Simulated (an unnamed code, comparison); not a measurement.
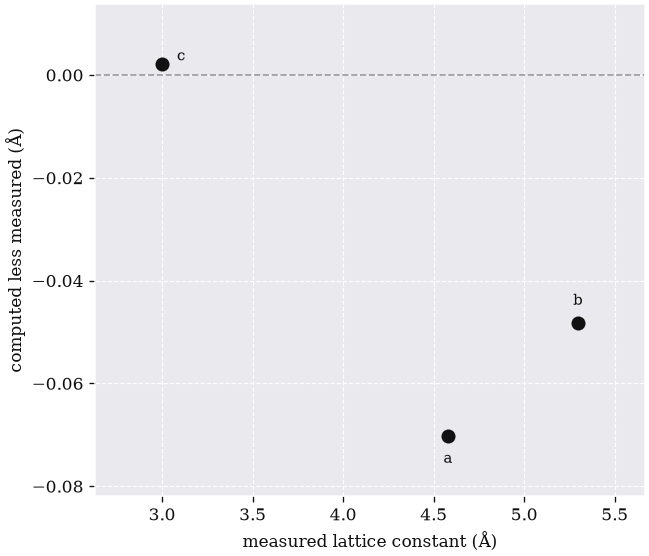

How it was computed, with the unnamed code: density functional and related methods for the ideal system with static nuclei, beside a published experiment.

- method: r2SCAN
- wave cutoff: 500 eV
- k mesh: 8x8x12

Figure. Comparison of calculated and measured values of the lattice constant for FeB₄ (orthorhombic Pnnm), space group Pnnm (No. 58). The deviations are plotted against the measured values.

The measurement: single crystal X-ray diffraction; bulk crystal.

The mean deviation, computed less measured, is −0.039 Å and the mean absolute deviation 0.040 Å. The largest miss is that of a: 4.508 computed against 4.579 Å measured. The values, computed (measured): a 4.508 (4.579); b 5.250 (5.298); c 3.001 (2.999).

Notes kept with the whole set of runs made for this paper; some concern runs or levels that aren't shown here:
- Warning in the output of PBE, cutoff lowered to 240 eV probe on 4×4×6, PBE, cutoff lowered to 240 eV relax on 8×8×12, PBE, cutoff lowered to 240 eV tightm on 8×8×12, PBE, cutoff lowered to 240 eV elastic on 8×8×12: Warning: basis.ecutwfc = 240 eV is below the records' recommended 420 eV, and the density's cutoff is lower with it unless basis.ecutrho_ratio is high enough to keep the records' density cutoff: compare with a run at a higher cutoff
- The PBE, cutoff lowered to 240 eV energy-volume fit is poor and is not used.
- The crystal is metallic or has a gap under 0.25 eV in these runs, so it is treated with smearing and without the long-range dipole term; phonons and elastic constants depend on mesh and smearing, which were not converged separately.
- The levels marked 'coarse k mesh' or 'cutoff lowered' are unconverged on purpose, to show what the saving costs.
- The runs used are flagged as follows: the cutoff lies below the one recommended for the datasets (PBE, cutoff lowered to 240 eV probe on 4×4×6, PBE, cutoff lowered to 240 eV relax on 8×8×12, PBE, cutoff lowered to 240 eV tightm on 8×8×12, PBE, cutoff lowered to 240 eV elastic on 8×8×12).
- The levels differ in their occupations: smearing of 0.15 eV for PBE, coarse k mesh, PBE, cutoff lowered to 240 eV; smearing of 0.1 eV for LDA, PBE, PBE+D3(BJ), PBEsol, r2SCAN.

Run times: 15 of the runs behind this (unnamed code; inputs of 10 atoms) took 1.4 s to 13 min of wall time each (median 47 s), on 1 to 4 threads of various Intel Xeon processors. For example: r2SCAN single point, 2.2 s on 4 threads; PBE single point (3 runs), 1.4 to 5.8 s each on 1 to 4 threads; LDA cell relaxation, 45 s on 4 threads; PBEsol cell relaxation, 49 s on 4 threads; PBE cell relaxation (5 runs), 36 s to 9.4 min each on 1 to 4 threads; PBE elastic-constant run (2 runs), 5.8 to 13 min each on one thread. The times give a sense of scale, and aren't a controlled comparison. The hosts were shared with other jobs. The unnamed code was a development build.
